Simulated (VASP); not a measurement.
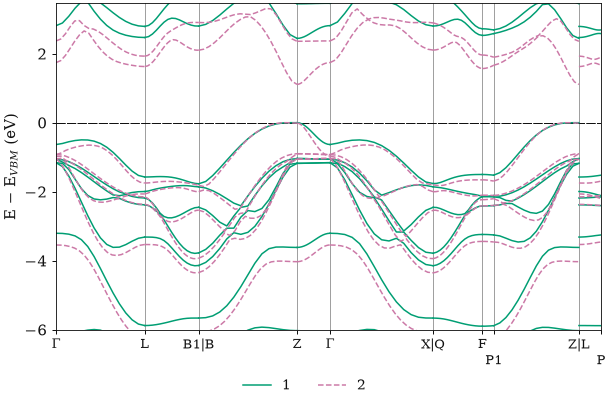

Band structures of GaSe, space group R3m, 4 atoms in the primitive cell (a = 3.774 Å, c = 26.114 Å (hexagonal axes)), by two methods on the same cell. Each is counted from its own valence-band top.

### Which curve is which? The methods: LDA, TB-mBJ.

1 is TB-mBJ; 2 is LDA. TB-mBJ gives a gap of 2.44 eV along the path and LDA gives a gap of 1.11 eV along the path.

Settings. TB-mBJ: VASP PAW PBE potentials, release 64 (Se, Ga_d), no spin polarisation, no spin-orbit coupling, 8×8×8 k mesh, 520 eV cutoff, Gaussian smearing of 0.02 eV (VASP 6.6.1). LDA: VASP PAW LDA potentials, release 64 (Se, Ga_d), no spin polarisation, no spin-orbit coupling, 8×8×8 k mesh, 520 eV cutoff, Gaussian smearing of 0.02 eV (VASP).

In reduced coordinates of the cell that was run, L is (0.5, 0, 0), B1 is (0.5, 0.177, −0.177), B is (0.823, 0.5, 0.177), Z is (0.5, 0.5, 0.5), X is (0.339, 0, −0.339), Q is (0.661, 0.339, 0), F is (0.5, 0.5, 0), P1 is (0.661, 0.661, 0.177) and P is (0.823, 0.339, 0.339). Spin-orbit coupling is left out, which matters for Se. Most measured crystals of this composition in the Crystallography Open Database have another space group (No. 187). LDA, GGA and most meta-GGA functionals understate gaps. TB-mBJ: the PAW data sets were made with another functional. TB-mBJ: this is a model potential built to give gaps, with no total energy.

Wall time of the runs with 4 atoms in the input: LDA band structure, 36 min on one MPI rank of Intel Xeon Platinum 8259CL (Skylake/Cascade Lake); TB-mBJ band structure, 44 min on one MPI rank of Intel Xeon 6975P-C (Granite Rapids). Launch command: `mpirun -np 1 vasp_std > vasp.out`. This isn't a like-for-like benchmark. The hosts were shared with other jobs, which can slow a run.
